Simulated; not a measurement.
Cell and atoms:

```
Al Ru
1.0
     4.41492    0.00000    0.00000
    -2.20746    4.22249    0.00000
     0.00000    0.00000   23.62238
Al Ru
8 4
Cartesian
  2.2075 2.8789 8.4853
  0.0000 1.3435 8.4853
  0.0000 2.8789 10.6928
  2.2075 1.3435 10.6928
  2.2075 2.8884 12.9042
  0.0000 1.3341 12.9042
  0.0000 2.8650 15.1371
  2.2075 1.3575 15.1371
  2.2075 0.0000 8.4853
  0.0000 0.0000 10.6928
  2.2075 0.0000 12.8655
  0.0000 0.0000 15.0176
```

Describe what this structure looks like.

Answer. The solid is Al$_{2}$Ru. One cell contains 8 Al, 4 Ru, 12 atoms in all. Within bonding distance, the neighbour counts come to Al 8 to 10 (mean 9.0) and Ru 8 to 10 (mean 9.0). Some metal-metal contacts may not be counted.

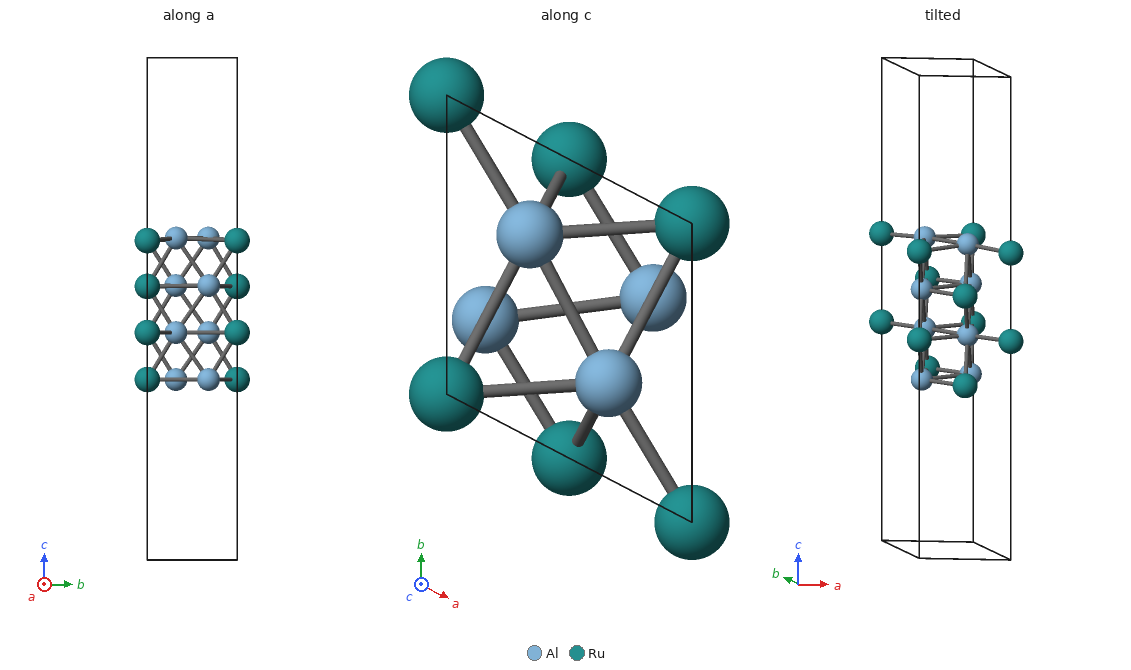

Shown here is a ball-and-stick view of the crystal, taken along the a axis, along the c axis and slightly off an axis. The edges of the simulation cell are marked. Colours: aluminium light blue, ruthenium teal.

The structure was taken from a structure based on an entry of the Materials Project, from which, or from its relaxed cell, a slab was cut. The atoms were relaxed in a fixed cell with DFT r2SCAN, scalar-relativistic, plane waves, PAW, but for six held in place.

Some atoms or directions were held in place while the rest relaxed, and force components of up to 1.0 eV/Å remain.

Timing: a run of the r2SCAN relaxation behind this (12 atoms in its input) took 2.2 min (wall time) on 2 threads of Intel Xeon 6975P-C (Granite Rapids), with a peak memory of 1.8 GiB. Launch command: `dft run input.yaml --threads 2 --pin off --max-ram 5120MiB --backend cpu --events-out ev --progress --plain --runs-dir out`. The host was shared with other jobs. The program was a development build.
